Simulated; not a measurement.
System Al3Cu2 (space group P-3m1, No. 164); source of the atomic positions: the geometry relaxed with DFT PBE+D3(BJ), scalar-relativistic, plane waves, PAW.

```yaml
crystal:
  lattice:
    - [4.08143, 0.00000, 0.00000]
    - [-2.04072, 3.53463, 0.00000]
    - [0.00000, 0.00000, 4.97033]
  atoms:
    - { symbol: Al, position: [0.00000, 0.00000, 0.00000] }
    - { symbol: Al, position: [0.33333, 0.66667, 0.35193] }
    - { symbol: Al, position: [0.66667, 0.33333, 0.64807] }
    - { symbol: Cu, position: [0.33333, 0.66667, 0.84062] }
    - { symbol: Cu, position: [0.66667, 0.33333, 0.15938] }
```

Describe the stacking along c, with columns A (0, 0), B (1/3, 2/3), C (2/3, 1/3) of the hexagonal mesh.

Al(A) – Cu(C) – Al(B) – Al(C) – Cu(B) (five layers in 4.97 Å).

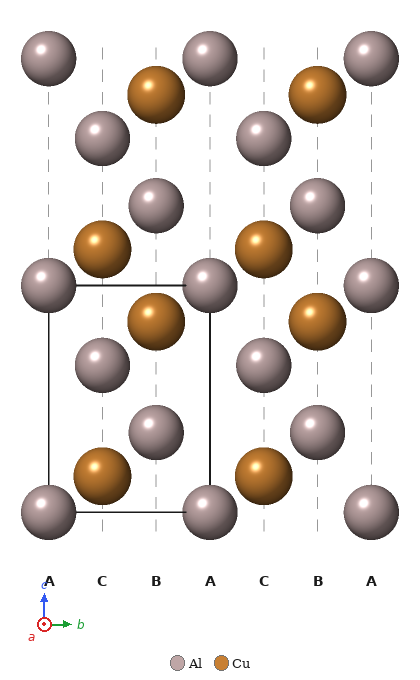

The picture looks along a close-packed row of the hexagonal mesh; c points upwards. The dashed lines mark the three columns A (0, 0), B (1/3, 2/3) and C (2/3, 1/3). The sequence starts with the first layer at or above the cell's origin.

Timing: the PBE+D3(BJ) cell relaxation behind this (5 atoms in its input) took 65 s of wall time on one thread (processor not recorded). The program was a development build.
